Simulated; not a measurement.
```
Cu O
1.0
    -2.34220    1.73960    0.00000
    -2.34220   -1.73960    0.00000
    -0.77323    0.00000    5.06279
Cu O
2 2
Direct
  0.00000 0.50000 0.00000
  0.50000 0.00000 0.50000
  0.44690 0.55310 0.25000
  0.55310 0.44690 0.75000
```

Space group C2/c (the run itself found P-1); not relaxed (largest force 0.3 eV/Å); computed pressure about 8 GPa in this cell; Hubbard U of 4 eV on Cu d only; spin-polarised.

Level of theory: DFT, PBE+U, PAW, plane waves, scalar-relativistic.

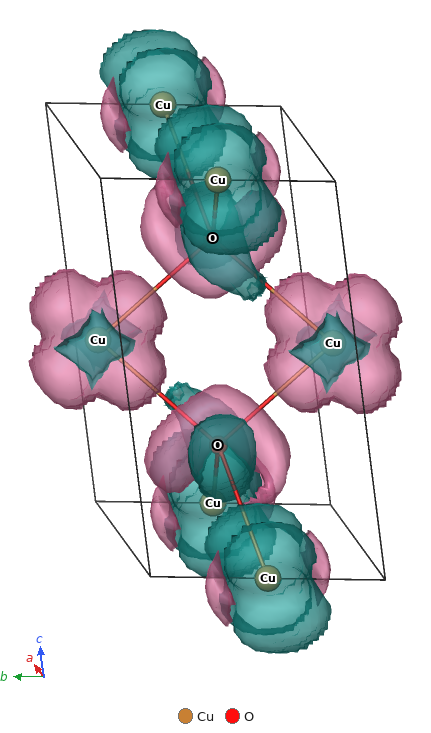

CuO. Isosurfaces of the spin density at +0.015 (teal) and −0.015 e/Å³ (pink), seen at an oblique angle. Sticks mark near contacts.

In a PAW calculation such maps are meaningful between the atoms, not at the nuclei.

> Which atoms carry the moments, and with what signs?

The largest spin moments sit on Cu: +0.5 μB and −0.5 μB in one cell of 4 atoms: antiferromagnetic in this solution, which needn't be the ground state, with nearest magnetic neighbours parallel and the sign changing further off. The cell of the calculation (4 atoms) carries 0.0 μB of net spin moment.

The run behind this (4 atoms in its input) took 12 s of wall time on 2 threads of Intel Xeon 6975P-C (Granite Rapids), with a peak memory of 0.6 GiB. Launch command: `dft run input.yaml --threads 2 --pin off --max-ram 5120MiB --backend cpu --events-out ev --progress --plain --runs-dir out`. The host was shared, and the program was a development build.
